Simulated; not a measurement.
Geometry relaxation, with input and output: Ta4N (part 1 of 2)

- system: Ta4N (slab, 5 atoms in the cell)
- method: DFT PBE, scalar-relativistic, plane waves, PAW, PAW set soft_1, no spin polarisation

The structure derives from an entry of the Crystallography Open Database. The input holds or restrains some coordinates.

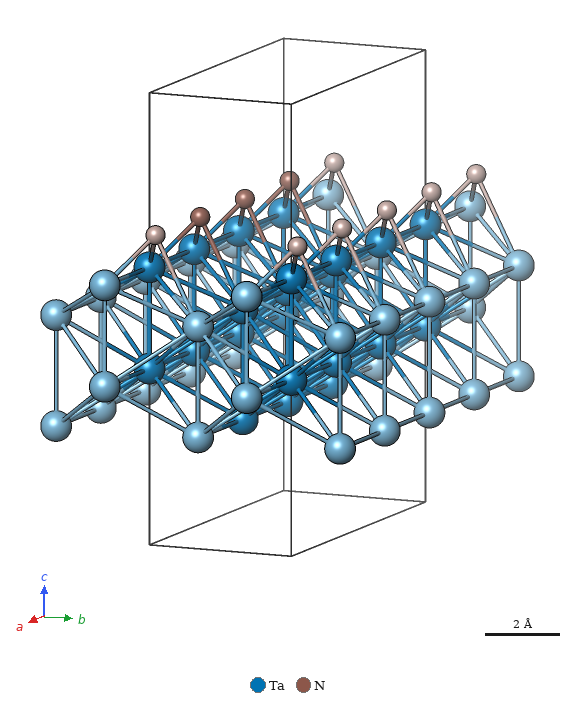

**Figure 1.** The input geometry (ball-and-stick view of the 3 × 1 repeat of the cell, with the vacuum cut short, seen slightly off an axis; neighbours outside the cell are drawn fainter). An atom can appear more than once, as a periodic image.

### Input
```yaml
crystal:
  lattice:
    - [2.9861803524, 0.0, 0.0]
    - [0.0, 4.223096754, 0.0]
    - [0.0, 0.0, 19.7920392323]
  atoms:
    - { symbol: Ta, position: [0.5, 0.5, 0.2021014587] }
    - { symbol: Ta, position: [0.0, 0.0, 0.2775403843] }
    - { symbol: Ta, position: [0.5, 0.5, 0.3568510217] }
    - { symbol: Ta, position: [0.0, 0.0, 0.4189583062] }
    - { symbol: "N", position: [0.5, 0.2, 0.4795887438] }
basis:
  ecutwfc: 420
kpoints:
  mp_grid: { grid: [9, 6, 1] }
hamiltonian:
  xc: pbe
  pseudopotentials: { kind: paw, paw: { folder: soft_1 } }
scf:
  occupations: { method: gaussian, width: 0.1 }
output:
  forces: true
  eigenvalues: true
  write_density: true
  write_potential: true
  elf: true
  volumetric_format: npy
relax:
  adjacent_minimum: "off"
  f_tol: 0.025
  max_steps: 16
  constraints: [{ sites: [0, 1, 2, 3] }, { sites: [4], fix: xy }]
efield:
  axis: 3
  dipole_correction: true
  ramp_width: 0.04
```

Run as:
```bash
dft run input.yaml --threads 2 --pin off --max-ram 6144MiB --backend cpu --events-out ev --progress --plain --runs-dir out
```

### Log
```
Engine: dft, aarch64-unknown-linux-gnu
Pseudopotentials: kind: paw
Pseudopotential: Ta, paw, valence charge 13, recommended cutoff 420 eV (normal), [file]
Pseudopotential: N, paw, valence charge 5, recommended cutoff 420 eV (normal), [file]
Functional definition: PBE
  parameter kappa = 0.804
  parameter beta = 0.06672455060314922
  exchange = pbe_x(kappa = kappa, mu = beta*pi^2/3)
  correlation = pbe_c(beta = beta)
Crystal: 5 atoms, lattice volume = 249.596 Å³
Basis set: ecut = 420 eV, 4845 PW (Γ), exchange–correlation on 40×60×270 points (8 copies of the dense FFT grid, shifted against one another)
Bands: 35, of which v1, the nominal top of the filled ones, is band 29 counted from 1 (28 counted from 0)
Symmetry: 2 space group operations
Space group: Pm (ITA 6), of the structure as read, at distance tolerance 6.3e-5 Å
k-points: 20 of 54 (time reversal used)
Non-local potential: Ta, projectors of the file, l = 0: 3, l = 1: 2, l = 2: 2, l = 3: 1
Non-local potential: N, projectors of the file, l = 0: 2, l = 1: 2, l = 2: 1
PAW form: soft (Blöchl's): semilocal exchange-correlation on the pseudo side does not see the compensation charge
PAW one-centre angular grid: Ta, 590 points (default); XC on 64 Gauss nodes
PAW one-centre angular grid: N, 110 points (default); XC on 64 Gauss nodes
Initial density: superposition of atomic densities (neutral atoms: chi_scale 0, normalization atom)
Initial wavefunctions: pseudopotential atomic-orbital guess
Functional: x = pbe(κ = 0.804, μ = 0.2195149727645171), c = pbe(β = 0.06672455060314922)
SCF iter   1: F=—  HF=-40116.982426 eV  |F-HF|=—  |Δ(HF+E_count)|=         —  Δρ=6.19e-2  dr2=5.29e1  ethr=3.10e-3  p=-0.000 e·Å  D=-2.29e-6 V/Å  ΔV_dip=0.00 eV  dr2_dipole=1.98e1  V_vac-E_F(+/−)=7.17/7.17 eV  ⟨swp⟩=9.2  Hψ=3561  notcnv=0
efield: sawtooth ramp at fractional position 0.8208 (placed from the atoms, in the widest stretch of the axis that holds none; the zero of the levels goes with the place), width 0.0400; the density the first Hamiltonian is built on has a dipole p = -0.000 e·Å; the dipole correction subtracts the counter field D = -2.29e-6 V/Å, which shifts the + side's vacuum level by +0.00 eV against the − side's; the planar-averaged density in the ramp window peaks in size at 1.6e-6 e/Å³
preconditioner: auto → LDOS  [metal: Δε(μ)=0.048 eV  Ē_g=5.300 eV  σ=0.100 eV  W_gap=0.26  n_scr=36 (ndim 8)  ℏωp=11.8 eV  f_vac=0.556  D(μ)=3.58/eV (n_scr^D=16)  β→1.0]
SCF iter   2: F=—  HF=-40116.647490 eV  |F-HF|=—  |Δ(HF+E_count)|=   3.35e-1  Δρ=6.55e-2  dr2=9.37e1  ethr=3.10e-3  p=-0.430 e·Å  D=-3.11e-1 V/Å  ΔV_dip=6.16 eV  dr2_dipole=4.07e1  V_vac-E_F(+/−)=6.80/0.63 eV  ⟨swp⟩=8.1  Hψ=2525  notcnv=0  defer=25
SCF iter   3: F=—  HF=-40112.660984 eV  |F-HF|=—  |Δ(HF+E_count)|=    3.99e0  Δρ=1.05e-2  dr2=6.34e-1  ethr=3.10e-3  p=-0.133 e·Å  D=-9.61e-2 V/Å  ΔV_dip=1.90 eV  dr2_dipole=2.32e-1  V_vac-E_F(+/−)=6.49/4.59 eV  ⟨swp⟩=5.9  Hψ=1982  notcnv=0  defer=26
SCF iter   4: F=—  HF=-40112.608526 eV  |F-HF|=—  |Δ(HF+E_count)|=   5.25e-2  Δρ=4.08e-3  dr2=7.52e-2  ethr=1.11e-3  p=-0.168 e·Å  D=-1.22e-1 V/Å  ΔV_dip=2.41 eV  dr2_dipole=4.49e-4  V_vac-E_F(+/−)=6.53/4.12 eV  ⟨swp⟩=2.8  Hψ=1156  notcnv=0  defer=21
SCF iter   5: F=—  HF=-40112.608576 eV  |F-HF|=—  |Δ(HF+E_count)|=   4.99e-5  Δρ=1.80e-3  dr2=1.34e-2  ethr=1.32e-4  p=-0.173 e·Å  D=-1.25e-1 V/Å  ΔV_dip=2.48 eV  dr2_dipole=1.61e-6  V_vac-E_F(+/−)=6.49/4.01 eV  ⟨swp⟩=2.1  Hψ=888  notcnv=0  defer=21
SCF iter   6: F=—  HF=-40112.609900 eV  |F-HF|=—  |Δ(HF+E_count)|=   1.32e-3  Δρ=6.42e-4  dr2=2.87e-3  ethr=2.35e-5  p=-0.181 e·Å  D=-1.31e-1 V/Å  ΔV_dip=2.59 eV  dr2_dipole=1.44e-4  V_vac-E_F(+/−)=6.46/3.87 eV  ⟨swp⟩=2.0  Hψ=934  notcnv=0  defer=21
SCF iter   7: F=—  HF=-40112.609994 eV  |F-HF|=—  |Δ(HF+E_count)|=   9.41e-5  Δρ=2.55e-4  dr2=1.08e-3  ethr=5.04e-6  p=-0.182 e·Å  D=-1.32e-1 V/Å  ΔV_dip=2.62 eV  dr2_dipole=4.08e-4  V_vac-E_F(+/−)=6.46/3.84 eV  ⟨swp⟩=2.6  Hψ=1173  notcnv=0  defer=21
SCF iter   8: F=—  HF=-40112.609945 eV  |F-HF|=—  |Δ(HF+E_count)|=   4.98e-5  Δρ=9.36e-5  dr2=1.08e-4  ethr=1.90e-6  p=-0.184 e·Å  D=-1.33e-1 V/Å  ΔV_dip=2.64 eV  dr2_dipole=6.33e-5  V_vac-E_F(+/−)=6.46/3.82 eV  ⟨swp⟩=1.8  Hψ=845  notcnv=0  defer=21
SCF iter   9: F=-40112.609945 eV  HF=-40112.609946 eV  |F-HF|=1.02e-6  |Δ(HF+E_count)|=   1.36e-6  Δρ=3.76e-5  dr2=5.73e-6  ethr=2.74e-8  p=-0.186 e·Å  D=-1.35e-1 V/Å  ΔV_dip=2.66 eV  dr2_dipole=3.08e-7  V_vac-E_F(+/−)=6.46/3.80 eV  ⟨swp⟩=24.6  Hψ=8477  notcnv=0
SCF 1 converged in 9 iterations: F = -40112.609945 eV  dr2 = 5.73e-6
  greatest PAW one-centre occupation: 0.999 electrons in one spin orbital (limit 2), on the Ta atom at site 3 (counted from 0), in its partial waves of l = 0
relax step   1: F+E_penalty+E_count = -40112.60994500 eV  Δ(F+E_penalty+E_count) = +0.000e0 eV  max|allowed force component| = 4.436e0 eV/Å  Δτ_max = 0.0000 Å  (9 SCF iters, dr2 threshold 1.56e-5 eV, accepted)
Initial density: handed on by an earlier stage of this run
Initial wavefunctions: those handed on with the density
iter 1 solved again at ethr=5.56e-4 eV; its pass at ethr=3.10e-3 eV (dr2=3.17e-1 eV) is discarded
SCF iter   1: F=—  HF=-40113.406040 eV  |F-HF|=—  |Δ(HF+E_count)|=         —  Δρ=1.18e-2  dr2=3.54e-1  ethr=5.56e-4  p=-0.186 e·Å  D=-1.35e-1 V/Å  ΔV_dip=2.66 eV  dr2_dipole=1.32e-2  V_vac-E_F(+/−)=6.49/3.82 eV  ⟨swp⟩=2.0  Hψ=2584  notcnv=0  defer=20
efield: sawtooth ramp at fractional position 0.8208 (handed on by an earlier solve), width 0.0400; the density the first Hamiltonian is built on has a dipole p = -0.186 e·Å; the dipole correction subtracts the counter field D = -1.35e-1 V/Å, which shifts the + side's vacuum level by +2.66 eV against the − side's; the planar-averaged density in the ramp window peaks in size at 2.9e-6 e/Å³
eigensolver tolerance schedule calibrated: the retry pair's looser diagonalisation under-reported the residual by θ = 0.11 (0.14/decade); ethr = c·dr2/N_el runs at the constant in force after the calibration composes with the one it found (an armed cap, an earlier calibration), c = 4.9e-2
preconditioner: auto → LDOS  [metal: Δε(μ)=0.045 eV  Ē_g=4.662 eV  σ=0.100 eV  W_gap=0.24  n_scr=36 (ndim 8)  ℏωp=11.8 eV  f_vac=0.575  D(μ)=5.52/eV (n_scr^D=30)  β→1.0]
SCF iter   2: F=—  HF=-40113.339519 eV  |F-HF|=—  |Δ(HF+E_count)|=   6.65e-2  Δρ=4.84e-3  dr2=5.65e-2  ethr=3.06e-4  p=-0.130 e·Å  D=-9.41e-2 V/Å  ΔV_dip=1.86 eV  dr2_dipole=6.84e-6  V_vac-E_F(+/−)=5.67/3.81 eV  ⟨swp⟩=3.0  Hψ=1260  notcnv=0  defer=20
SCF iter   3: F=—  HF=-40113.325400 eV  |F-HF|=—  |Δ(HF+E_count)|=   1.41e-2  Δρ=7.99e-4  dr2=2.45e-3  ethr=4.88e-5  p=-0.148 e·Å  D=-1.07e-1 V/Å  ΔV_dip=2.13 eV  dr2_dipole=8.60e-5  V_vac-E_F(+/−)=5.94/3.81 eV  ⟨swp⟩=3.3  Hψ=1351  notcnv=0  defer=21
SCF iter   4: F=—  HF=-40113.324897 eV  |F-HF|=—  |Δ(HF+E_count)|=   5.02e-4  Δρ=2.66e-4  dr2=3.34e-4  ethr=2.11e-6  p=-0.146 e·Å  D=-1.06e-1 V/Å  ΔV_dip=2.10 eV  dr2_dipole=1.08e-5  V_vac-E_F(+/−)=5.91/3.81 eV  ⟨swp⟩=2.6  Hψ=1219  notcnv=0  defer=21
SCF iter   5: F=-40113.324922 eV  HF=-40113.324915 eV  |F-HF|=6.69e-6  |Δ(HF+E_count)|=   1.80e-5  Δρ=8.22e-5  dr2=1.72e-5  ethr=8.63e-8  p=-0.146 e·Å  D=-1.06e-1 V/Å  ΔV_dip=2.10 eV  dr2_dipole=3.61e-7  V_vac-E_F(+/−)=5.91/3.81 eV  ⟨swp⟩=20.1  Hψ=7916  notcnv=0
SCF 2 converged in 5 iterations: F = -40113.324922 eV  dr2 = 1.72e-5
relax step   2: F+E_penalty+E_count = -40113.32492198 eV  Δ(F+E_penalty+E_count) = -7.150e-1 eV  max|allowed force component| = 2.770e0 eV/Å  Δτ_max = 0.1950 Å  (5 SCF iters, dr2 threshold 1.00e-4 eV, accepted)
iter 1 solved again at ethr=5.02e-4 eV; its pass at ethr=3.10e-3 eV (dr2=2.86e-1 eV) is discarded
SCF iter   1: F=—  HF=-40113.750768 eV  |F-HF|=—  |Δ(HF+E_count)|=         —  Δρ=1.10e-2  dr2=3.03e-1  ethr=5.02e-4  p=-0.146 e·Å  D=-1.06e-1 V/Å  ΔV_dip=2.10 eV  dr2_dipole=9.20e-4  V_vac-E_F(+/−)=5.92/3.82 eV  ⟨swp⟩=2.0  Hψ=2615  notcnv=0  defer=18
efield: sawtooth ramp at fractional position 0.8208 (handed on by an earlier solve), width 0.0400; the density the first Hamiltonian is built on has a dipole p = -0.146 e·Å; the dipole correction subtracts the counter field D = -1.06e-1 V/Å, which shifts the + side's vacuum level by +2.10 eV against the − side's; the planar-averaged density in the ramp window peaks in size at 3.2e-6 e/Å³
preconditioner: auto → LDOS  [metal: Δε(μ)=0.019 eV  Ē_g=4.875 eV  σ=0.100 eV  W_gap=0.11  n_scr=36 (ndim 8)  ℏωp=11.8 eV  f_vac=0.580  D(μ)=4.41/eV (n_scr^D=24)  β→1.0]
SCF iter   2: F=—  HF=-40113.696148 eV  |F-HF|=—  |Δ(HF+E_count)|=   5.46e-2  Δρ=6.25e-3  dr2=1.44e-1  ethr=5.02e-4  p=-0.064 e·Å  D=-4.61e-2 V/Å  ΔV_dip=0.91 eV  dr2_dipole=1.91e-3  V_vac-E_F(+/−)=4.73/3.82 eV  ⟨swp⟩=3.1  Hψ=1352  notcnv=0  defer=18
SCF iter   3: F=—  HF=-40113.651947 eV  |F-HF|=—  |Δ(HF+E_count)|=   4.42e-2  Δρ=8.29e-4  dr2=3.74e-3  ethr=2.53e-4  p=-0.098 e·Å  D=-7.11e-2 V/Å  ΔV_dip=1.41 eV  dr2_dipole=1.26e-4  V_vac-E_F(+/−)=5.23/3.82 eV  ⟨swp⟩=2.1  Hψ=1100  notcnv=0  defer=19
SCF iter   4: F=—  HF=-40113.650848 eV  |F-HF|=—  |Δ(HF+E_count)|=   1.10e-3  Δρ=2.63e-4  dr2=2.28e-4  ethr=6.57e-6  p=-0.096 e·Å  D=-6.95e-2 V/Å  ΔV_dip=1.38 eV  dr2_dipole=9.55e-6  V_vac-E_F(+/−)=5.19/3.82 eV  ⟨swp⟩=3.0  Hψ=1273  notcnv=0  defer=20
SCF iter   5: F=-40113.650880 eV  HF=-40113.650879 eV  |F-HF|=6.63e-7  |Δ(HF+E_count)|=   3.12e-5  Δρ=7.47e-5  dr2=1.31e-5  ethr=1.75e-7  p=-0.096 e·Å  D=-6.93e-2 V/Å  ΔV_dip=1.37 eV  dr2_dipole=6.49e-7  V_vac-E_F(+/−)=5.19/3.82 eV  ⟨swp⟩=21.9  Hψ=7902  notcnv=0
SCF 3 converged in 5 iterations: F = -40113.650880 eV  dr2 = 1.31e-5
relax step   3: F+E_penalty+E_count = -40113.65087976 eV  Δ(F+E_penalty+E_count) = -3.260e-1 eV  max|allowed force component| = 5.015e-1 eV/Å  Δτ_max = 0.1950 Å  (5 SCF iters, dr2 threshold 1.00e-4 eV, accepted)
SCF iter   1: F=—  HF=-40113.667288 eV  |F-HF|=—  |Δ(HF+E_count)|=         —  Δρ=2.58e-3  dr2=1.89e-2  ethr=2.93e-4  p=-0.096 e·Å  D=-6.93e-2 V/Å  ΔV_dip=1.37 eV  dr2_dipole=1.67e-3  V_vac-E_F(+/−)=5.19/3.82 eV  ⟨swp⟩=2.6  Hψ=1416  notcnv=0  defer=21
efield: sawtooth ramp at fractional position 0.8208 (handed on by an earlier solve), width 0.0400; the density the first Hamiltonian is built on has a dipole p = -0.096 e·Å; the dipole correction subtracts the counter field D = -6.93e-2 V/Å, which shifts the + side's vacuum level by +1.37 eV against the − side's; the planar-averaged density in the ramp window peaks in size at 2.9e-6 e/Å³
preconditioner: auto → LDOS  [metal: Δε(μ)=0.024 eV  Ē_g=4.880 eV  σ=0.100 eV  W_gap=0.13  n_scr=36 (ndim 8)  ℏωp=11.8 eV  f_vac=0.581  D(μ)=4.25/eV (n_scr^D=20)  β→1.0]
SCF iter   2: F=—  HF=-40113.664429 eV  |F-HF|=—  |Δ(HF+E_count)|=   2.86e-3  Δρ=1.65e-3  dr2=1.21e-2  ethr=3.31e-5  p=-0.074 e·Å  D=-5.38e-2 V/Å  ΔV_dip=1.06 eV  dr2_dipole=6.80e-4  V_vac-E_F(+/−)=4.88/3.82 eV  ⟨swp⟩=3.0  Hψ=1245  notcnv=0  defer=21
SCF iter   3: F=—  HF=-40113.660829 eV  |F-HF|=—  |Δ(HF+E_count)|=   3.60e-3  Δρ=2.39e-4  dr2=3.45e-4  ethr=2.12e-5  p=-0.083 e·Å  D=-6.03e-2 V/Å  ΔV_dip=1.19 eV  dr2_dipole=8.22e-7  V_vac-E_F(+/−)=5.01/3.82 eV  ⟨swp⟩=2.0  Hψ=938  notcnv=0  defer=21
SCF iter   4: F=-40113.660736 eV  HF=-40113.660739 eV  |F-HF|=2.64e-6  |Δ(HF+E_count)|=   9.06e-5  Δρ=7.47e-5  dr2=1.39e-5  ethr=2.76e-8  p=-0.083 e·Å  D=-6.00e-2 V/Å  ΔV_dip=1.19 eV  dr2_dipole=4.19e-7  V_vac-E_F(+/−)=5.01/3.82 eV  ⟨swp⟩=20.4  Hψ=8054  notcnv=0
SCF 4 converged in 4 iterations: F = -40113.660736 eV  dr2 = 1.39e-5
relax step   4: F+E_penalty+E_count = -40113.66073614 eV  Δ(F+E_penalty+E_count) = -9.856e-3 eV  max|allowed force component| = 7.425e-2 eV/Å  Δτ_max = 0.0458 Å  (4 SCF iters, dr2 threshold 1.57e-5 eV, accepted)
SCF iter   1: F=—  HF=-40113.661128 eV  |F-HF|=—  |Δ(HF+E_count)|=         —  Δρ=3.15e-4  dr2=3.49e-4  ethr=5.40e-6  p=-0.083 e·Å  D=-6.00e-2 V/Å  ΔV_dip=1.19 eV  dr2_dipole=2.61e-5  V_vac-E_F(+/−)=5.01/3.82 eV  ⟨swp⟩=2.0  Hψ=1261  notcnv=0
efield: sawtooth ramp at fractional position 0.8208 (handed on by an earlier solve), width 0.0400; the density the first Hamiltonian is built on has a dipole p = -0.083 e·Å; the dipole correction subtracts the counter field D = -6.00e-2 V/Å, which shifts the + side's vacuum level by +1.19 eV against the − side's; the planar-averaged density in the ramp window peaks in size at 3.1e-6 e/Å³
preconditioner: auto → LDOS  [metal: Δε(μ)=0.022 eV  Ē_g=4.866 eV  σ=0.100 eV  W_gap=0.13  n_scr=36 (ndim 8)  ℏωp=11.8 eV  f_vac=0.581  D(μ)=4.30/eV (n_scr^D=20)  β→1.0]
SCF iter   2: F=—  HF=-40113.661085 eV  |F-HF|=—  |Δ(HF+E_count)|=   4.36e-5  Δρ=2.31e-4  dr2=2.95e-4  ethr=6.12e-7  p=-0.085 e·Å  D=-6.19e-2 V/Å  ΔV_dip=1.23 eV  dr2_dipole=6.08e-6  V_vac-E_F(+/−)=5.04/3.82 eV  ⟨swp⟩=3.3  Hψ=1354  notcnv=0
SCF iter   3: F=—  HF=-40113.661015 eV  |F-HF|=—  |Δ(HF+E_count)|=   7.02e-5  Δρ=2.82e-5  dr2=4.28e-6  ethr=5.17e-7  p=-0.084 e·Å  D=-6.11e-2 V/Å  ΔV_dip=1.21 eV  dr2_dipole=2.58e-9  V_vac-E_F(+/−)=5.03/3.82 eV  ⟨swp⟩=2.0  Hψ=935  notcnv=0
SCF iter   4: F=—  HF=-40113.660956 eV  |F-HF|=—  |Δ(HF+E_count)|=   5.90e-5  Δρ=7.99e-6  dr2=1.69e-7  ethr=7.51e-9  p=-0.084 e·Å  D=-6.11e-2 V/Å  ΔV_dip=1.21 eV  dr2_dipole=3.69e-8  V_vac-E_F(+/−)=5.03/3.82 eV  ⟨swp⟩=2.9  Hψ=1211  notcnv=0
SCF iter   5: F=-40113.660956 eV  HF=-40113.660956 eV  |F-HF|=7.67e-9  |Δ(HF+E_count)|=   9.22e-8  Δρ=2.24e-6  dr2=1.23e-8  ethr=1.75e-10  p=-0.084 e·Å  D=-6.11e-2 V/Å  ΔV_dip=1.21 eV  dr2_dipole=1.27e-10  V_vac-E_F(+/−)=5.03/3.82 eV  ⟨swp⟩=16.3  Hψ=5823  notcnv=0
SCF 5 converged in 5 iterations: F = -40113.660956 eV  dr2 = 1.23e-8
relax step   5: F+E_penalty+E_count = -40113.66095564 eV  Δ(F+E_penalty+E_count) = -2.195e-4 eV  max|allowed force component| = 6.940e-4 eV/Å  Δτ_max = 0.0058 Å  (5 SCF iters, accepted)
```

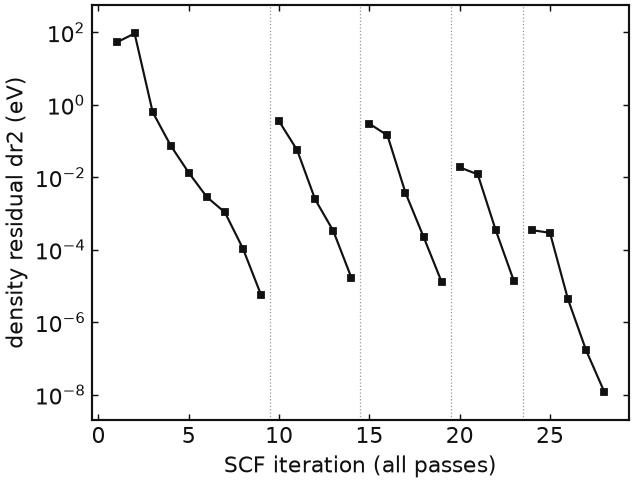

**Figure 2.** Convergence of the self-consistent field: density residual dr2 against the SCF iteration. The dotted lines part the SCF passes of the relaxation: geometry steps, rejected trials and re-solves on a re-selected basis. The 5 passes take 4 to 9 iterations each, 28 in all.

Run time: a run of the PBE relaxation behind this (5 atoms in its input) needed 31 s on 2 threads of AMD EPYC 7R43 (Zen 3), with a peak memory of 0.52 GiB. The host was shared with other jobs. The program was a development build.
